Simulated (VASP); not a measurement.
Geometry relaxation of KBr

KBr (2 atoms in the cell), computed with Kohn-Sham DFT of a periodic cell, PBEsol, VASP PAW PBE potentials, recommended, no spin polarisation (VASP 6.6.1).

The structure derives from an entry of the Crystallography Open Database.

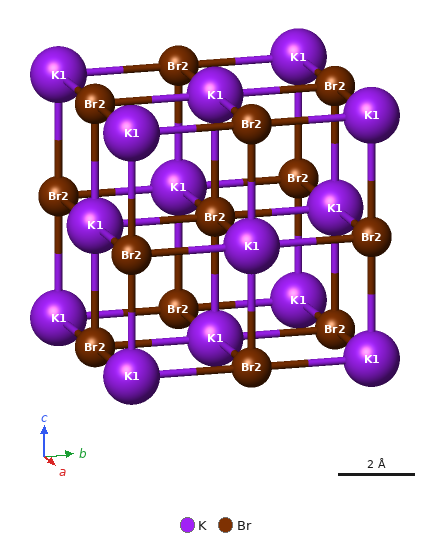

Fig. 1: The structure as given in the input (ball-and-stick view of the cell 4 times as large as that of the calculation, set on its symmetry axes, seen slightly off an axis; atoms are numbered from 1 in the order of the input). An atom can appear more than once, as a periodic image. Near neighbours in the periodic cell (some may lie outside the picture): K has 6 Br at 3.30 Å; Br has 6 K at 3.30 Å.

**Results in brief**

| quantity | value |
| --- | --- |
| outcome | converged |
| space group (tolerance 0.01 Å) | Fm-3m (225) |
| electrons treated | 16 |
| free energy | −6.4587 eV |
| gap on the k-point mesh | 4.28 eV |
| pressure | −0.30 GPa |
| final volume | 71.98 Å³ |
| largest force (length of the vector) | under 0.001 eV/Å |
| hardware | 1 thread of Intel Xeon (Sapphire Rapids), 64 GiB of memory available, shared host |
| wall time | 23 s |
| peak memory | 0.24 GiB |

**INCAR**
```
SYSTEM = KBr
ALGO = Normal
EDIFF = 1E-7
EDIFFG = -0.01
ENCUT = 600
GGA = PS
IBRION = 2
ISIF = 2
ISMEAR = 0
LASPH = .True.
LCHARG = .False.
LREAL = .False.
LWAVE = .False.
NELM = 80
NSW = 40
PREC = Accurate
SIGMA = 0.03
```

**KPOINTS**
```
k-points
0
Gamma
  8 8 8
  0 0 0
```

**POSCAR**
```
KBr                                     
1.0
    0.0000000000      3.3016142630      3.3016142630
    3.3016142630      0.0000000000      3.3016142630
    3.3016142630      3.3016142630      0.0000000000
  K               Br            
     1     1
Direct
     0.0000000000000000    0.0000000000000000    0.0000000000000000
     0.5000000000000000    0.5000000000000000    0.5000000000000000
```

Launch command:
```bash
cat potpaw_PBE.64/K_sv/POTCAR potpaw_PBE.64/Br/POTCAR > POTCAR
mpirun -np 1 vasp_std > vasp.out
```

**OSZICAR**
```
N       E                     dE             d eps       ncg     rms          rms(c)
DAV:   1     0.112592530350E+03    0.11259E+03   -0.76048E+03   696   0.131E+03
DAV:   2     0.100030844257E+01   -0.11159E+03   -0.10319E+03   868   0.278E+02
DAV:   3    -0.635646323293E+01   -0.73568E+01   -0.73192E+01   896   0.659E+01
DAV:   4    -0.662326839218E+01   -0.26681E+00   -0.26647E+00  1212   0.113E+01
DAV:   5    -0.662466059712E+01   -0.13922E-02   -0.13922E-02   916   0.779E-01    0.302E+00
DAV:   6    -0.646331860699E+01    0.16134E+00   -0.26449E-01   820   0.280E+00    0.223E+00
DAV:   7    -0.645033261766E+01    0.12986E-01   -0.11477E-01   868   0.204E+00    0.109E+00
DAV:   8    -0.645790332435E+01   -0.75707E-02   -0.13726E-02   924   0.101E+00    0.149E-01
DAV:   9    -0.645822926860E+01   -0.32594E-03   -0.46280E-04   940   0.145E-01    0.836E-02
DAV:  10    -0.645867238519E+01   -0.44312E-03   -0.51422E-04   780   0.161E-01    0.207E-02
DAV:  11    -0.645867469236E+01   -0.23072E-05   -0.11382E-05  1000   0.227E-02    0.532E-03
DAV:  12    -0.645867733681E+01   -0.26444E-05   -0.24651E-06   836   0.126E-02    0.126E-03
DAV:  13    -0.645867770922E+01   -0.37241E-06   -0.46466E-07   884   0.473E-03    0.914E-04
DAV:  14    -0.645867777493E+01   -0.65714E-07   -0.53160E-08   628   0.187E-03
   1 F= -.64586778E+01 E0= -.64586778E+01  d E =-.645868E+01
```

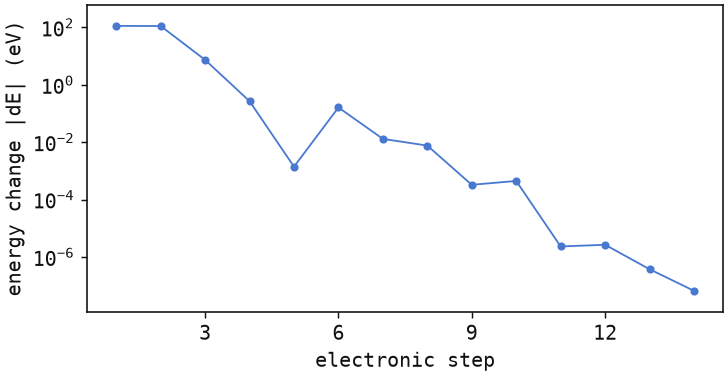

Fig. 2: Convergence of the self-consistent field: energy change |dE| against the electronic step. It takes 14 electronic steps. The density is held fixed in the first few steps, and dE rises again when its update begins.

**Parts of OUTCAR**
```
SYSTEM = KBr
   EDIFF = 1E-7
   EDIFFG = -0.01
   ENCUT = 600
   GGA = PS
   IBRION = 2
   ISIF = 2
   ISMEAR = 0
   LASPH = .True.
   LREAL = .False.
   NELM = 80
   NSW = 40
   PREC = Accurate

 ion  position               nearest neighbor table
   1  0.000  0.000  0.000-   2 3.30   2 3.30   2 3.30   2 3.30   2 3.30   2 3.30
   2  0.500  0.500  0.500-   1 3.30   1 3.30   1 3.30   1 3.30   1 3.30   1 3.30

  LATTYP: Found a face centered cubic cell.
 ALAT       =     6.6032285260

  Lattice vectors:

 A1 = (   0.0000000000,   3.3016142630,   3.3016142630)
 A2 = (   3.3016142630,   0.0000000000,   3.3016142630)
 A3 = (   3.3016142630,   3.3016142630,   0.0000000000)

Analysis of symmetry for initial positions (statically):
=====================================================================
 Subroutine PRICEL returns:
 Original cell was already a primitive cell.

 Routine SETGRP: Setting up the symmetry group for a
 face centered cubic supercell.

 Subroutine GETGRP returns: Found 48 space group operations
 (whereof 48 operations were pure point group operations)
 out of a pool of 48 trial point group operations.

The static configuration has the point symmetry O_h .

Analysis of symmetry for dynamics (positions and initial velocities):
=====================================================================
 Subroutine PRICEL returns:
 Original cell was already a primitive cell.

 Routine SETGRP: Setting up the symmetry group for a
 face centered cubic supercell.

 Subroutine GETGRP returns: Found 48 space group operations
 (whereof 48 operations were pure point group operations)
 out of a pool of 48 trial point group operations.

The dynamic configuration has the point symmetry O_h .

 Subroutine INISYM returns: Found 48 space group operations
 (whereof 48 operations are pure point group operations),
 and found     1 'primitive' translations

----------------------------------------------------------------------------------------

                                     Primitive cell

  volume of cell :      71.9795

  direct lattice vectors                    reciprocal lattice vectors
     0.000000000  3.301614263  3.301614263    -0.151441071  0.151441071  0.151441071
     3.301614263  0.000000000  3.301614263     0.151441071 -0.151441071  0.151441071
     3.301614263  3.301614263  0.000000000     0.151441071  0.151441071 -0.151441071

  length of vectors
     4.669187668  4.669187668  4.669187668     0.262303629  0.262303629  0.262303629

  position of ions in fractional coordinates (direct lattice)
     0.000000000  0.000000000  0.000000000
     0.500000000  0.500000000  0.500000000

  ion indices of the primitive-cell ions
   primitive index   ion index
                 1           1
                 2           2

----------------------------------------------------------------------------------------

 KPOINTS: k-points

Automatic generation of k-mesh.
 Grid dimensions read from file:
 generate k-points for:    8    8    8

 Generating k-lattice:

  Cartesian coordinates                     Fractional coordinates (reciprocal lattice)
    -0.018930134  0.018930134  0.018930134     0.125000000  0.000000000  0.000000000
     0.018930134 -0.018930134  0.018930134     0.000000000  0.125000000  0.000000000
     0.018930134  0.018930134 -0.018930134     0.000000000  0.000000000  0.125000000

  Length of vectors
     0.032787954  0.032787954  0.032787954

  Shift w.r.t. Gamma in fractional coordinates (k-lattice)
     0.000000000  0.000000000  0.000000000

 Subroutine IBZKPT returns following result:
 ===========================================

 Found     29 irreducible k-points:

 Following reciprocal coordinates:
            Coordinates               Weight
  0.000000  0.000000  0.000000      1.000000
  0.125000  0.000000  0.000000      8.000000
  0.250000  0.000000  0.000000      8.000000
  0.375000  0.000000  0.000000      8.000000
  0.500000  0.000000  0.000000      4.000000
  0.125000  0.125000  0.000000      6.000000
  0.250000  0.125000  0.000000     24.000000
  0.375000  0.125000  0.000000     24.000000
  0.500000  0.125000  0.000000     24.000000
 -0.375000  0.125000  0.000000     24.000000
 -0.250000  0.125000  0.000000     24.000000
 -0.125000  0.125000  0.000000     12.000000
  0.250000  0.250000  0.000000      6.000000
  0.375000  0.250000  0.000000     24.000000
  0.500000  0.250000  0.000000     24.000000
 -0.375000  0.250000  0.000000     24.000000
 -0.250000  0.250000  0.000000     12.000000
  0.375000  0.375000  0.000000      6.000000
  0.500000  0.375000  0.000000     24.000000
 -0.375000  0.375000  0.000000     12.000000
  0.500000  0.500000  0.000000      3.000000
  0.375000  0.250000  0.125000     24.000000
  0.500000  0.250000  0.125000     48.000000
 -0.375000  0.250000  0.125000     24.000000
 [... further k-points ...]
   k-points           NKPTS =     29   k-points in BZ     NKDIM =     29   number of bands    NBANDS=     12
   number of dos      NEDOS =    301   number of ions     NIONS =      2
   total plane-waves  NPLWV =  64000
   dimension x,y,z NGX =    40 NGY =   40 NGZ =   40
   dimension x,y,z NGXF=    80 NGYF=   80 NGZF=   80
   ions per type =               1   1
   NGX,Y,Z   is equivalent  to a cutoff of  14.24, 14.24, 14.24 a.u.
   NGXF,Y,Z  is equivalent  to a cutoff of  28.48, 28.48, 28.48 a.u.
 SYSTEM =  KBr
   PREC   = accura    normal or accurate (medium, high low for compatibility)
   ISTART =      0    job   : 0-new  1-cont  2-samecut
   ICHARG =      2    charge: 1-file 2-atom 10-const
   ISPIN  =      1    spin polarized calculation?
   LNONCOLLINEAR =      F non collinear calculations
   LSORBIT =      F    spin-orbit coupling
   LASPH  =      T    aspherical Exc in radial PAW
   ENCUT  =  600.0 eV  44.10 Ry    6.64 a.u.   9.33  9.33  9.33*2*pi/ulx,y,z
   NELM   =     80;   NELMIN=  2; NELMDL= -5     # of ELM steps
   EDIFF  = 0.1E-06   stopping-criterion for ELM
   LREAL  =      F    real-space projection
   EDIFFG = -.1E-01   stopping-criterion for IOM
   NSW    =     40    number of steps for IOM
   IBRION =      2    ionic relax: 0-MD 1-quasi-New 2-CG
   NFREE  =      1    steps in history (QN), initial steepest desc. (CG)
   ISIF   =      2    stress and relaxation
   ISYM   =      2    0-nonsym 1-usesym 2-fastsym
   POTIM  = 0.5000    time-step for ionic-motion
   TEBEG  =    0.0;   TEEND  =   0.0 temperature during run
   PSTRESS=    0.0 pullay stress
   NELECT =      16.0000    total number of electrons
   NUPDOWN=      -1.0000    fix difference up-down
   EMIN   =  10.00;   EMAX   =-10.00  energy-range for DOS
   EFERMI =   0.00;   METHOD = LEGACY
   ISMEAR =     0;   SIGMA  =   0.03  broadening in eV -4-tet -1-fermi 0-gaus
   EFERMI_NEDOS =   21; number of points for ismear=-14 and -15
   IALGO  =     38    algorithm
   IMIX   =      4    mixing-type and parameters
     AMIX     =   0.40;   BMIX     =  1.00
     AMIX_MAG =   1.60;   BMIX_MAG =  1.00
  volume/ion in A,a.u.               =      35.99       242.87
  Fermi-wavevector in a.u.,A,eV,Ry     =   0.991696  1.874033 13.380795  0.983461
  Thomas-Fermi vector in A             =   2.123455
   LORBIT       =      0    0 simple, 1 ext, 2 COOP (PROOUT), +10 PAW based schemes
   GGA     = PS    functional components
   LHFCALC =     F    Hartree Fock is set to
   AEXX    =    0.0000 exact exchange contribution
   IVDW    =     0    specifies the selected vdW correction
   LEPSILON=     F    determine dielectric tensor
   LRPA    =     F    only Hartree local field effects (RPA)
 conjugate gradient relaxation of ions
 non-spin polarized calculation
 Gauss-broadening in eV      SIGMA  =   0.03
  energy-cutoff  :      600.00
  volume of cell :       71.98
 maximum number of plane-waves:      2421
 NGX is ok and might be reduce to    40
   NGX = 19   NGY = 19   NGZ = 19

 number of electron      16.0000000 magnetization

 Free energy of the ion-electron system (eV)
  ---------------------------------------------------
  ext. energy  EPLUGINS =         0.00000000
  ---------------------------------------------------
  free energy    TOTEN  =        -6.45867777 eV

  energy without entropy =       -6.45867777  energy(sigma->0) =       -6.45867777

 E-fermi :  -1.7095     XC(G=0):  -7.5393     alpha+bet : -6.4059

 val. band max:       -1.8321397164   @ k =   0.0000   0.0000   0.0000
 cond. band min:       2.4431908114   @ k =   0.0000   0.0000   0.0000
 fundamental gap:      4.2753305277
 Fermi energy:        -1.7095322657

 k-point     1 :       0.0000    0.0000    0.0000
  band No.  band energies     occupation
      1     -29.4473      2.00000
      2     -14.1370      2.00000
      3     -12.9900      2.00000
      4     -12.9900      2.00000
      5     -12.9900      2.00000
      6      -1.8321      2.00000
      7      -1.8321      2.00000
      8      -1.8321      2.00000
      9       2.4432      0.00000
     10       5.6965      0.00000
     11       5.6965      0.00000
     12       5.6965      0.00000

 k-point     2 :       0.1250    0.0000    0.0000
  band No.  band energies     occupation
      1     -29.4464      2.00000
      2     -14.1641      2.00000
      3     -12.9909      2.00000
      4     -12.9909      2.00000
      5     -12.9527      2.00000
      6      -2.0630      2.00000
      7      -1.8855      2.00000
      8      -1.8855      2.00000
      9       2.8410      0.00000
     10       5.5821      0.00000
     11       5.8831      0.00000
     12       5.8831      0.00000

 k-point     3 :       0.2500    0.0000    0.0000
  band No.  band energies     occupation
      1     -29.4443      2.00000
      2     -14.2238      2.00000
      3     -12.9929      2.00000
      4     -12.9929      2.00000
      5     -12.8683      2.00000
      6      -2.5219      2.00000
      7      -2.0088      2.00000
      8      -2.0088      2.00000
      9       3.7060      0.00000
     10       5.5505      0.00000
     11       6.4040      0.00000
     12       6.4040      0.00000

 k-point     4 :       0.3750    0.0000    0.0000
  band No.  band energies     occupation
      1     -29.4423      2.00000
      2     -14.2770      2.00000
      3     -12.9949      2.00000
      4     -12.9949      2.00000
      5     -12.7897      2.00000
      6      -2.8977      2.00000
      7      -2.1250      2.00000
      8      -2.1250      2.00000
      9       4.3915      0.00000
     10       5.9520      0.00000
     11       7.1735      0.00000
     12       7.1735      0.00000

 k-point     5 :       0.5000    0.0000    0.0000
  band No.  band energies     occupation
      1     -29.4414      2.00000
      2     -14.2976      2.00000
      3     -12.9958      2.00000
      4     -12.9958      2.00000
      5     -12.7585      2.00000
      6      -3.0374      2.00000
      7      -2.1713      2.00000
      8      -2.1713      2.00000
      9       4.6031      0.00000
     10       6.2907      0.00000
     11       7.8888      0.00000
     12       7.8890      0.00000

 [... the levels of 18 k-points are left out ...]

 k-point    24 :      -0.3750    0.2500    0.1250
  band No.  band energies     occupation
      1     -29.4406      2.00000
      2     -14.2188      2.00000
      3     -13.0258      2.00000
      4     -13.0108      2.00000
      5     -12.8386      2.00000
      6      -2.8164      2.00000
      7      -2.3084      2.00000
      8      -2.1972      2.00000
      9       5.0425      0.00000
     10       5.8562      0.00000
     11       6.9582      0.00000
     12       7.4166      0.00000

 [... further k-points ...]

------------------------ aborting loop because EDIFF is reached ----------------------------------------

  FORCE on cell =-STRESS in cart. coord.  units (eV):
  Direction    XX          YY          ZZ          XY          YZ          ZX
  --------------------------------------------------------------------------------------
  -------------------------------------------------------------------------------------
  Total       -0.1330489     -0.1330489     -0.1330489     -0.0000000     -0.0000000      0.0000000
  in kB       -2.9615084     -2.9615084     -2.9615084     -0.0000000     -0.0000000      0.0000000
  external PRESSURE =      -2.9615084 kB  Pullay stress =       0.0000000 kB

 VOLUME and BASIS-vectors are now :
 -----------------------------------------------------------------------------
  energy-cutoff  :      600.00
  volume of cell :       71.98
      direct lattice vectors                 reciprocal lattice vectors
     0.000000000  3.301614263  3.301614263    -0.151441071  0.151441071  0.151441071
     3.301614263  0.000000000  3.301614263     0.151441071 -0.151441071  0.151441071
     3.301614263  3.301614263  0.000000000     0.151441071  0.151441071 -0.151441071

 POSITION                                       TOTAL-FORCE (eV/Angst)
 -----------------------------------------------------------------------------------
      0.00000      0.00000      0.00000        -0.000000     -0.000000      0.000000
      3.30161      3.30161      3.30161         0.000000      0.000000     -0.000000
 -----------------------------------------------------------------------------------
    total drift:                                0.000000     -0.000000     -0.000000

  FREE ENERGIE OF THE ION-ELECTRON SYSTEM (eV)
  ---------------------------------------------------
  free  energy   TOTEN  =        -6.4586777749 eV

  energy  without entropy=       -6.4586777749  energy(sigma->0) =       -6.45867777

 reached required accuracy - stopping structural energy minimisation
```

**CONTCAR**
```
KBr
   1.00000000000000
     0.0000000000000000    3.3016142629999998    3.3016142629999998
     3.3016142629999998    0.0000000000000000    3.3016142629999998
     3.3016142629999998    3.3016142629999998    0.0000000000000000
  K               Br
     1     1
Direct
     0.0000000000000000    0.0000000000000000    0.0000000000000000
     0.5000000000000000    0.5000000000000000    0.5000000000000000

  0.00000000E+00  0.00000000E+00  0.00000000E+00
  0.00000000E+00  0.00000000E+00  0.00000000E+00
```
